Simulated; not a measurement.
# Single-point calculation of Ti₂O (part 1 of 2)

Ti₂O (54 atoms in the cell), computed with DFT PBE, scalar-relativistic, plane waves, PAW, no spin polarisation.

The structure derives from an entry of the Crystallography Open Database.

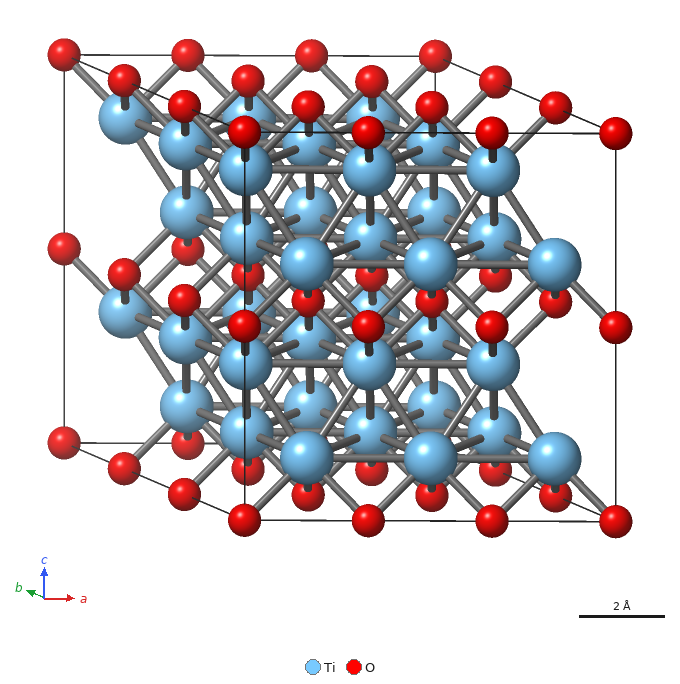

**Figure 1.** The structure as given in the input (ball-and-stick view of the cell of the calculation, seen at an oblique angle). An atom can appear more than once, as a periodic image.

## Key numbers

| quantity | value |
| --- | --- |
| outcome | converged |
| space group (tolerance 0.01 Å) | P-3m1 (164) |
| electrons treated | 540 |
| free energy | −100252.8180 eV |
| Fermi energy | 15.992 eV |
| gap on the k-point mesh | none (metallic) |
| largest force (length of the vector) | 1.113 eV/Å |
| hardware | 8 threads of Arm Neoverse V2, 24 GiB of memory available, shared host |
| wall time | 5.7 s (CPU time 43 s) |
| peak memory | 3.1 GiB |

## Notes

Warnings of the run: the structure was made exactly symmetric. The k-point mesh may be coarse for a cell of this size, so the results may not be converged.

## Input
```yaml
crystal:
  lattice:
    - [8.7582, 0.0, 0.0]
    - [-4.3791, 7.584824, 0.0]
    - [0.0, 0.0, 9.426]
  atoms:
    - { symbol: Ti, position: [0.222222, 0.111111, 0.13937] }
    - { symbol: Ti, position: [0.222222, 0.111111, 0.63937] }
    - { symbol: Ti, position: [0.222222, 0.444444, 0.13937] }
    - { symbol: Ti, position: [0.222222, 0.444444, 0.63937] }
    - { symbol: Ti, position: [0.222222, 0.777778, 0.13937] }
    - { symbol: Ti, position: [0.222222, 0.777778, 0.63937] }
    - { symbol: Ti, position: [0.555556, 0.111111, 0.13937] }
    - { symbol: Ti, position: [0.555556, 0.111111, 0.63937] }
    - { symbol: Ti, position: [0.555556, 0.444444, 0.13937] }
    - { symbol: Ti, position: [0.555556, 0.444444, 0.63937] }
    - { symbol: Ti, position: [0.555556, 0.777778, 0.13937] }
    - { symbol: Ti, position: [0.555556, 0.777778, 0.63937] }
    - { symbol: Ti, position: [0.888889, 0.111111, 0.13937] }
    - { symbol: Ti, position: [0.888889, 0.111111, 0.63937] }
    - { symbol: Ti, position: [0.888889, 0.444444, 0.13937] }
    - { symbol: Ti, position: [0.888889, 0.444444, 0.63937] }
    - { symbol: Ti, position: [0.888889, 0.777778, 0.13937] }
    - { symbol: Ti, position: [0.888889, 0.777778, 0.63937] }
    - { symbol: Ti, position: [0.111111, 0.222222, 0.36063] }
    - { symbol: Ti, position: [0.111111, 0.222222, 0.86063] }
    - { symbol: Ti, position: [0.111111, 0.555556, 0.36063] }
    - { symbol: Ti, position: [0.111111, 0.555556, 0.86063] }
    - { symbol: Ti, position: [0.111111, 0.888889, 0.36063] }
    - { symbol: Ti, position: [0.111111, 0.888889, 0.86063] }
    - { symbol: Ti, position: [0.444444, 0.222222, 0.36063] }
    - { symbol: Ti, position: [0.444444, 0.222222, 0.86063] }
    - { symbol: Ti, position: [0.444444, 0.555556, 0.36063] }
    - { symbol: Ti, position: [0.444444, 0.555556, 0.86063] }
    - { symbol: Ti, position: [0.444444, 0.888889, 0.36063] }
    - { symbol: Ti, position: [0.444444, 0.888889, 0.86063] }
    - { symbol: Ti, position: [0.777778, 0.222222, 0.36063] }
    - { symbol: Ti, position: [0.777778, 0.222222, 0.86063] }
    - { symbol: Ti, position: [0.777778, 0.555556, 0.36063] }
    - { symbol: Ti, position: [0.777778, 0.555556, 0.86063] }
    - { symbol: Ti, position: [0.777778, 0.888889, 0.36063] }
    - { symbol: Ti, position: [0.777778, 0.888889, 0.86063] }
    - { symbol: O, position: [0.0, 0.0, 0.0] }
    - { symbol: O, position: [0.0, 0.0, 0.5] }
    - { symbol: O, position: [0.0, 0.333333, 0.0] }
    - { symbol: O, position: [0.0, 0.333333, 0.5] }
    - { symbol: O, position: [0.0, 0.666667, 0.0] }
    - { symbol: O, position: [0.0, 0.666667, 0.5] }
    - { symbol: O, position: [0.333333, 0.0, 0.0] }
    - { symbol: O, position: [0.333333, 0.0, 0.5] }
    - { symbol: O, position: [0.333333, 0.333333, 0.0] }
    - { symbol: O, position: [0.333333, 0.333333, 0.5] }
    - { symbol: O, position: [0.333333, 0.666667, 0.0] }
    - { symbol: O, position: [0.333333, 0.666667, 0.5] }
    - { symbol: O, position: [0.666667, 0.0, 0.0] }
    - { symbol: O, position: [0.666667, 0.0, 0.5] }
    - { symbol: O, position: [0.666667, 0.333333, 0.0] }
    - { symbol: O, position: [0.666667, 0.333333, 0.5] }
    - { symbol: O, position: [0.666667, 0.666667, 0.0] }
    - { symbol: O, position: [0.666667, 0.666667, 0.5] }
basis:
  ecutwfc: 420
  fft_grid_basis: typed
kpoints:
  mp_grid: { grid: [3, 3, 1] }
hamiltonian:
  xc: pbe
  pseudopotentials: { kind: paw }
scf:
  occupations: { method: gaussian, width: 0.05 }
output:
  forces: true
  stress: false
  eigenvalues: true
  bader: false
  write_density: true
  volumetric_format: npy
```

Command:
```bash
dft run input.yaml --threads 8 --pin off --max-ram 16384MiB --backend cpu --events-out ev --progress --plain --runs-dir out
```

## The program's output
```
Warning: the atoms were moved onto the symmetric positions of the space group found under crystal.symmetry.tolerance 1.0e-5 (fractional; no operation is sought that the atoms, as they stand in a round, miss by more than twice it, and no atom is moved by as much as it), and the run uses the moved positions. Before a round's move an operation carried an atom to 1.17e-5 Å from where it should land, the largest such distance. Atom 8 (counting from 0) moved farthest, by 6.74e-6 Å; the longest move in fractions of the cell, of whichever atom, is 0.06 of the tolerance, in 1 round. To run the atoms as typed, lower crystal.symmetry.tolerance until the operations that they miss are no longer found, or set crystal.symmetry.detect: false (a key that needs symmetry detection or time reversal refuses this as the deck is read). The positions used, in the order of the run's atom list: position: [0.2222222222222222, 0.11111111111111112, 0.13937]; position: [0.2222222222222222, 0.11111111111111112, 0.63937]; position: [0.2222222222222222, 0.4444444444444444, 0.13937]; position: [0.2222222222222222, 0.4444444444444444, 0.63937]; position: [0.2222222222222222, 0.7777777777777778, 0.13937]; position: [0.2222222222222222, 0.7777777777777778, 0.63937]; position: [0.5555555555555556, 0.11111111111111112, 0.13937]; position: [0.5555555555555556, 0.11111111111111112, 0.63937]; position: [0.5555555555555556, 0.4444444444444444, 0.13937]; position: [0.5555555555555556, 0.4444444444444444, 0.63937]; position: [0.5555555555555556, 0.7777777777777778, 0.13937]; position: [0.5555555555555556, 0.7777777777777778, 0.63937]; position: [0.888888888888889, 0.11111111111111112, 0.13937]; position: [0.888888888888889, 0.11111111111111112, 0.63937]; position: [0.888888888888889, 0.4444444444444444, 0.13937]; position: [0.888888888888889, 0.4444444444444444, 0.63937]; position: [0.888888888888889, 0.7777777777777778, 0.13937]; position: [0.888888888888889, 0.7777777777777778, 0.63937]; position: [0.11111111111111112, 0.2222222222222222, 0.36063]; position: [0.11111111111111112, 0.2222222222222222, 0.86063]; position: [0.11111111111111112, 0.5555555555555556, 0.36063]; position: [0.11111111111111112, 0.5555555555555556, 0.86063]; position: [0.11111111111111112, 0.888888888888889, 0.36063]; position: [0.11111111111111112, 0.888888888888889, 0.86063]; position: [0.4444444444444444, 0.2222222222222222, 0.36063]; position: [0.4444444444444444, 0.2222222222222222, 0.86063]; position: [0.4444444444444444, 0.5555555555555556, 0.36063]; position: [0.4444444444444444, 0.5555555555555556, 0.86063]; position: [0.4444444444444444, 0.888888888888889, 0.36063]; position: [0.4444444444444444, 0.888888888888889, 0.86063]; position: [0.7777777777777778, 0.2222222222222222, 0.36063]; position: [0.7777777777777778, 0.2222222222222222, 0.86063]; position: [0.7777777777777778, 0.5555555555555556, 0.36063]; position: [0.7777777777777778, 0.5555555555555556, 0.86063]; position: [0.7777777777777778, 0.888888888888889, 0.36063]; position: [0.7777777777777778, 0.888888888888889, 0.86063]; position: [0.0, 0.0, 0.0]; position: [0.0, 0.0, 0.5]; position: [0.0, 0.3333333333333333, 0.0]; position: [0.0, 0.3333333333333333, 0.5]; position: [0.0, 0.6666666666666666, 0.0]; position: [0.0, 0.6666666666666666, 0.5]; position: [0.3333333333333333, 0.0, 0.0]; position: [0.3333333333333333, 0.0, 0.5]; position: [0.3333333333333333, 0.3333333333333333, 0.0]; position: [0.3333333333333333, 0.3333333333333333, 0.5]; position: [0.3333333333333333, 0.6666666666666666, 0.0]; position: [0.3333333333333333, 0.6666666666666666, 0.5]; position: [0.6666666666666666, 0.0, 0.0]; position: [0.6666666666666666, 0.0, 0.5]; position: [0.6666666666666666, 0.3333333333333333, 0.0]; position: [0.6666666666666666, 0.3333333333333333, 0.5]; position: [0.6666666666666666, 0.6666666666666666, 0.0]; position: [0.6666666666666666, 0.6666666666666666, 0.5]; The lattice was moved too: crystal.lattice keeps the space group found at crystal.symmetry.tolerance 1.0e-5 only nearly: the operation that it misses by the most changes a squared length by the fraction 7.05e-8. The run uses the lattice that is a stretch of the typed one, with no rotation, onto the one that keeps every operation to a double's rounding (on a very oblique basis the stretch itself rounds by more); the deck's lattice vector that moved farthest moved by 1.78e-7 Å. To run the lattice as typed, set crystal.symmetry.tolerance under 7.04e-8, the least fraction by which an operation that the lattice misses changes a squared length (the same key also sets how far an atom may lie from its image, so lowering it can lose operations that the atoms keep only within it), or set crystal.symmetry.detect: false, as for the atoms. crystal.lattice made exact, in Å and degrees: [[8.758200178155937, 0.0, 0.0], [-4.379100089077968, 7.584823845712437, 0.0], [0.0, 0.0, 9.426]]. Pasted over the deck's crystal.lattice, beside positions in fractional coordinates, it runs the same cell (given as lengths and angles, that cell in the form's own orientation, a rigid turn of the misfit's size from the one run here, for which a checkpoint.post_process_only pass over this run's state can be refused: where this run relaxes nothing, give such a pass this deck's own crystal.lattice, as typed; behind a relaxation, as crystal.lattice, the state's own cell, identity.cell in its checkpoint.json), and a matrix so pasted ends this notice, except on a very skew basis of the lattice, where the rounding of the pasted numbers themselves can read as a misfit: the cell is then moved again, and that move is told again. The lattice as run is in this notice's lattice.as_run_ang field (Run.prep()["deck_notices"] in Python, the deck_notice line of an events file, deck_notices of dft run --dry-run=json, or deck_notices in record.json in the deck's checkpoint.write directory).
Engine: dft, aarch64-unknown-linux-gnu
Pseudopotentials: kind: paw
Pseudopotential: Ti, paw, valence charge 12, recommended cutoff 420 eV (normal), Ti.paw
Pseudopotential: O, paw, valence charge 6, recommended cutoff 420 eV (normal), O.paw
Functional definition: PBE
  parameter kappa = 0.804
  parameter beta = 0.06672455060314922
  exchange = pbe_x(kappa = kappa, mu = beta*pi^2/3)
  correlation = pbe_c(beta = beta)
Crystal: 54 atoms, lattice volume = 626.164 Å³
Basis set: ecut = 420 eV, 12253 PW (Γ), exchange–correlation on 120×120×128 points (8 copies of the dense FFT grid, shifted against one another)
Bands: 324, of which v1, the nominal top of the filled ones, is band 270 counted from 1 (269 counted from 0)
Symmetry: 216 space group operations
Space group: P-3m1 (ITA 164), of the structure as read, at distance tolerance 8.6e-5 Å
k-points: 3 of 9
Non-local potential: Ti, projectors of the file, l = 0: 3, l = 1: 2, l = 2: 3, l = 3: 1
Non-local potential: O, projectors of the file, l = 0: 2, l = 1: 2, l = 2: 1
PAW form: soft (Blöchl's): semilocal exchange-correlation on the pseudo side does not see the compensation charge
PAW one-centre angular grid: Ti, 590 points (default); XC on 64 Gauss nodes
PAW one-centre angular grid: O, 110 points (default); XC on 64 Gauss nodes
Initial density: superposition of atomic densities (neutral atoms: chi_scale 0, normalization atom), corrected by the library's trained network
Initial wavefunctions: pseudopotential atomic-orbital guess
Functional: x = pbe(κ = 0.804, μ = 0.2195149727645171), c = pbe(β = 0.06672455060314922)
SCF iter   1: F=—  HF=-100252.890440 eV  |F-HF|=—  |Δ(HF+E_count)|=         —  Δρ=7.49e-3  dr2=3.80e-1  ethr=1.77e-3  ⟨swp⟩=5.7  Hψ=3759  notcnv=0
preconditioner: auto → Resta (q_TF=auto, 2.662 Å⁻¹)  ε∞=10.1  [insulator: Δε(μ)=0.089 eV  Ē_g=7.800 eV  σ=0.050 eV  W_gap=0.63  n_scr=210 (ndim 8)  ℏωp=23.6 eV  f_vac=0.000  D(μ)=15.62/eV (n_scr^D=84)  ε∞_Penn≈10.1]
SCF iter   2: F=—  HF=-100252.845886 eV  |F-HF|=—  |Δ(HF+E_count)|=   4.46e-2  Δρ=4.32e-3  dr2=1.50e-1  ethr=7.04e-5  ⟨swp⟩=1.3  Hψ=1158  notcnv=0  defer=47
SCF iter   3: F=—  HF=-100252.818162 eV  |F-HF|=—  |Δ(HF+E_count)|=   2.77e-2  Δρ=8.89e-4  dr2=4.89e-3  ethr=2.77e-5  ⟨swp⟩=2.0  Hψ=1154  notcnv=0  defer=35
automatic band count: iteration 3 solves 313 bands in place of 324: the levels show a gap, and the empty bands left out lie too high to hold charge; the band table lists the bands solved (type scf.n_extra_bands for more)
SCF iter   4: F=—  HF=-100252.816955 eV  |F-HF|=—  |Δ(HF+E_count)|=   1.21e-3  Δρ=2.71e-4  dr2=4.13e-4  ethr=9.05e-7  ⟨swp⟩=2.0  Hψ=1211  notcnv=0  defer=35
SCF iter   5: F=—  HF=-100252.816801 eV  |F-HF|=—  |Δ(HF+E_count)|=   1.54e-4  Δρ=5.98e-5  dr2=1.54e-5  ethr=7.65e-8  ⟨swp⟩=2.0  Hψ=1157  notcnv=0  defer=35
SCF iter   6: F=—  HF=-100252.818012 eV  |F-HF|=—  |Δ(HF+E_count)|=   1.21e-3  Δρ=1.74e-5  dr2=1.43e-6  ethr=2.85e-9  ⟨swp⟩=2.0  Hψ=1535  notcnv=0  defer=35
SCF iter   7: F=-100252.818012 eV  HF=-100252.818012 eV  |F-HF|=3.52e-8  |Δ(HF+E_count)|=   9.23e-8  Δρ=3.70e-6  dr2=6.62e-8  ethr=1.85e-11  ⟨swp⟩=9.3  Hψ=4285  notcnv=0
SCF 1 converged in 7 iterations: F = -100252.818012 eV  dr2 = 6.62e-8
  greatest PAW one-centre occupation: 0.999 electrons in one spin orbital (limit 2), on the Ti atom at site 35 (counted from 0), in its partial waves of l = 0
```

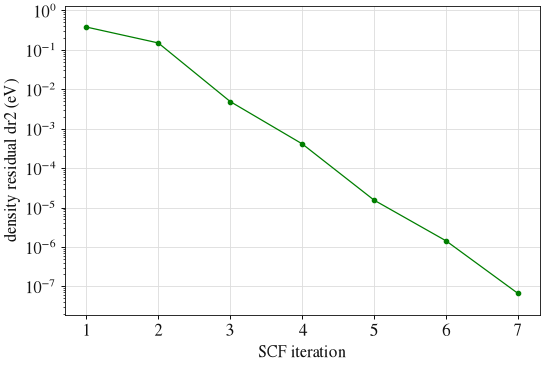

**Figure 2.** Convergence of the self-consistent field: density residual dr2 against the SCF iteration. The residual falls at every step.

```
SCF converged after 7 iterations
Free energy (F): -100252.818012 eV
Harris-Foulkes:  -100252.818012 eV  (|F-HF|=3.52e-8)
Internal energy: -100252.798328 eV  (E = F + TS)
E sigma→0 (E₀):  -100252.808170 eV
Entropy (-TS):   -0.019683 eV (-0.365 meV/atom)
Fermi energy:    15.992234 eV
--- Per-component energies (eV) ---
  E_band       = -4241.585912
  E_kinetic    = 13083.256889
  E_local      = -29990.642621  (includes V_loc(G=0)·N_el)
  E_nonlocal   = 1135.416435
  E_hartree    = 12242.625120
  E_xc         = -4891.096630
  E_vxc        = -6160.121950  (∫ρ·V_xc dr)
  E_paw        = -40562.011517  (= ΣΔE_a)
  E_vpaw       = -6794.750320  (= ΣTr[D̂ρ^β])
  E_aug_tail   = 0.047581  (compensation charges beyond the density's cutoff)
  E_ewald      = -51270.393584
  E_smearing   = -0.019683  (= −TS)
  E_closure    = 0.000000  (closes the sum)
  Σ components = -100252.818012   (vs F -100252.818012, Δ=0.00e0)
```
